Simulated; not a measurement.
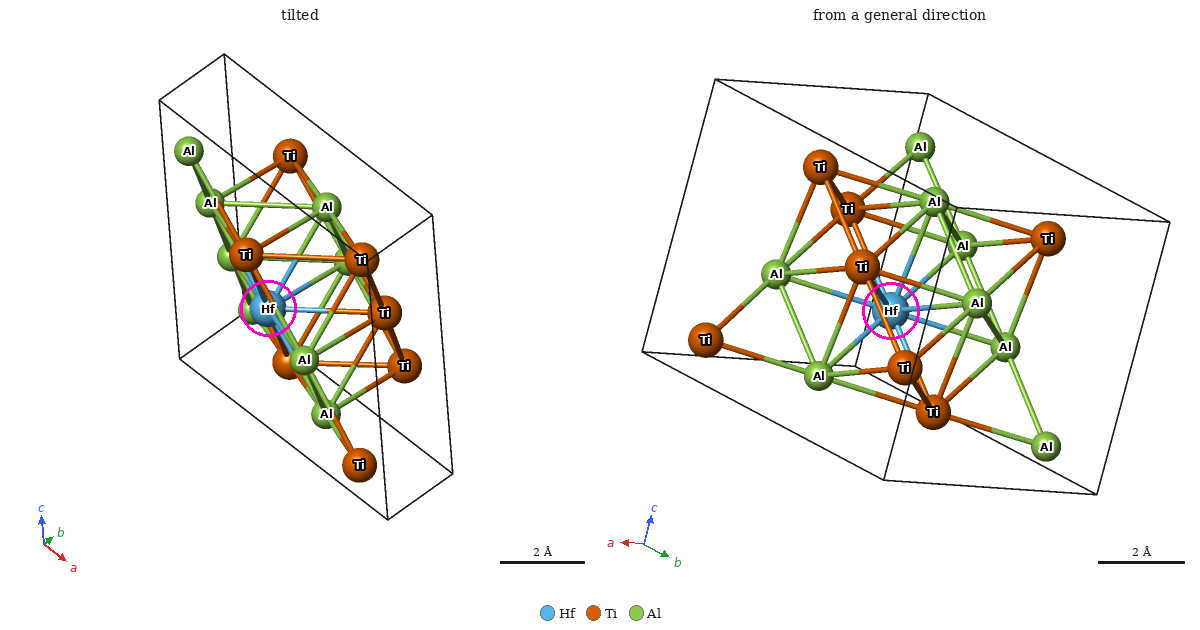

Ball-and-stick representation of a periodic structure, projected slightly off an axis and from a general direction. The frame is the supercell; atoms at its boundary are shown with their periodic copies. The host is TiAl, in a cell of 16 sites, and the cell is neutral. A ring marks the defect's site.

Name the defect and give its surroundings.

Hafnium on a titanium site (a substitutional impurity). It is bonded to eight Al and four Ti in a cuboctahedral arrangement (about 2.9 Å to Al, 2.9 Å to Ti).

The atoms were relaxed in the host's cell with DFT PBE, scalar-relativistic, plane waves, PAW.

Timing: the PBE relaxation behind this (16 atoms in its input) took 1.8 min of wall time on 4 threads of Intel Xeon at 2.7 GHz, with a peak memory of 1.3 GiB. The machine was shared, and the program was a development build.
